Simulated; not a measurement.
Given this structure:

```
Li In
1.0
     3.06429    0.00000    0.00000
     0.00000    3.06429    0.00000
     0.00000    0.00000   10.15922
Li In
2 2
Direct
  0.00000 0.50000 0.25000
  0.50000 0.00000 0.75000
  0.00000 0.00000 0.00000
  0.50000 0.50000 0.50000
```

Q: Say what kind of structure these coordinates give.

A: Formula: LiIn. The atoms follow space group I-4m2 (No. 119); the Bravais lattice is body-centred tetragonal. Counting shared atoms by their share gives 2 Li, 2 In, or 4 atoms. Coordination numbers (contacts within bonding distance): Li 8 and In 8.

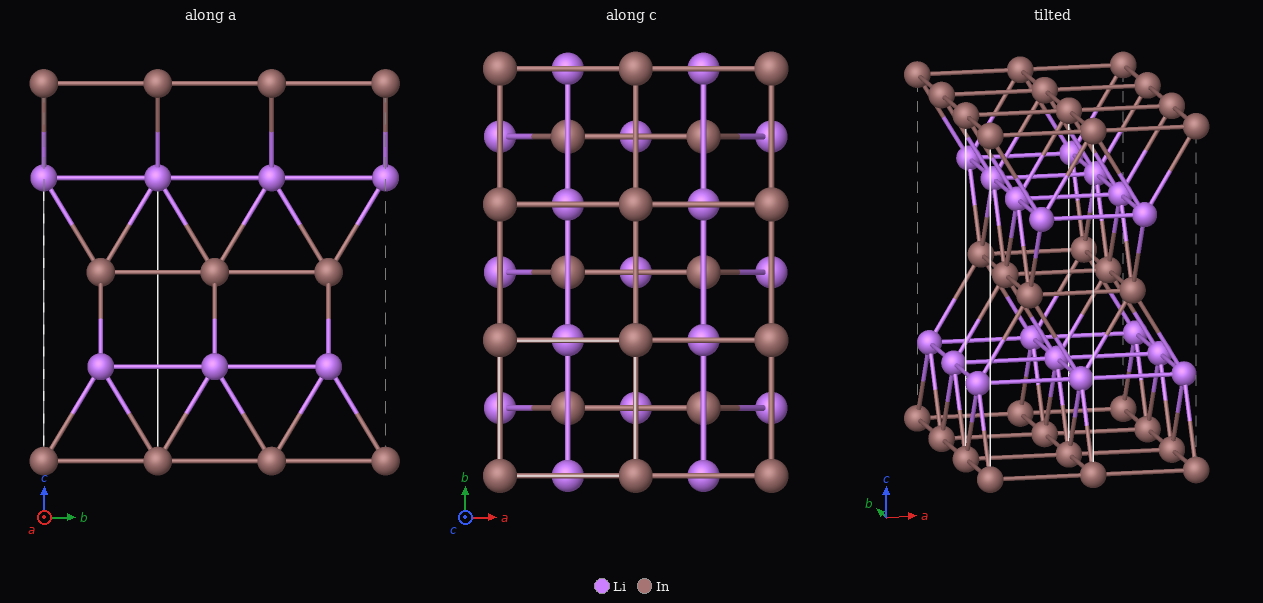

The image is a ball-and-stick drawing of a crystal, viewed along the a axis, along the c axis and slightly off an axis. Solid lines give the conventional unit cell, repeated here 2×3×1 times. Colours: lithium purple, indium brown.

It goes back to a structure based on an entry of the Materials Project. What is shown is the relaxed result from DFT PBE, scalar-relativistic, plane waves, PAW.

Time and hardware: the PBE cell relaxation behind this (2 atoms in its input) needed 30 s of wall time on 2 threads of Arm Neoverse V1, with a peak memory of 0.56 GiB. The host was shared, and the program was a development build.
